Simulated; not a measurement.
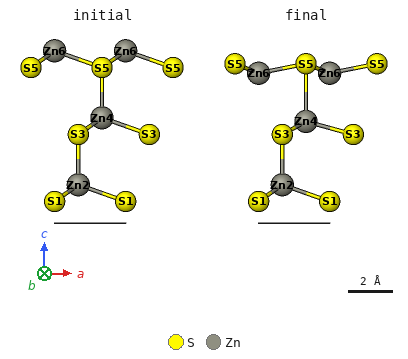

The structure of a slab of composition ZnS (cut from the F-43m phase) before (left) and after (right) a constrained relaxation, at one scale.

The picture is a ball-and-stick view of the 1 × 2 repeat of the cell, outlined in the plane, without the vacuum, seen along the b axis.

Case: clean slab, lower half held. The slab is the (1 1 1) face of ZnS. 3 atoms are held fixed.

The calculation used DFT PBEsol, scalar-relativistic, plane waves, PAW. Settings: plane-wave cutoff 420 eV; k-point mesh 9 × 9 × 1; occupations gaussian; smearing width 0.05 eV; no spin polarisation; dipole correction; atoms relaxed in a fixed cell; force threshold 0.03 eV/Å; at most 70 steps.

Summarise the run.

The largest move is that of Zn6, 1.04 Å along the normal (−c). By element the largest moves are Zn 1.04 Å, S 0.18 Å. The cell doesn't change. Some distances before and after: Zn4–S5 2.319 → 2.664 Å, S5–Zn6 2.319 → 2.230 Å, S3–Zn4 2.319 → 2.269 Å. Among the angles between lasting bonds that change: Zn4–S5–Zn6 109.5° → 78.7°, Zn6–S5–Zn6 109.5° → 116.2°, S5–Zn6–S5 109.5° → 116.2°. After 10 geometry steps the energy has fallen by 0.288 eV per cell of the calculation. The largest force component left free by the constraints goes from 1.2 to 0.0055 eV/Å. The forces were under the threshold at step 5 (counted from 0), but the run went on from there. Cost: 93 s on 2 threads of Arm Neoverse V1, on a shared host, peak memory 0.52 GiB.
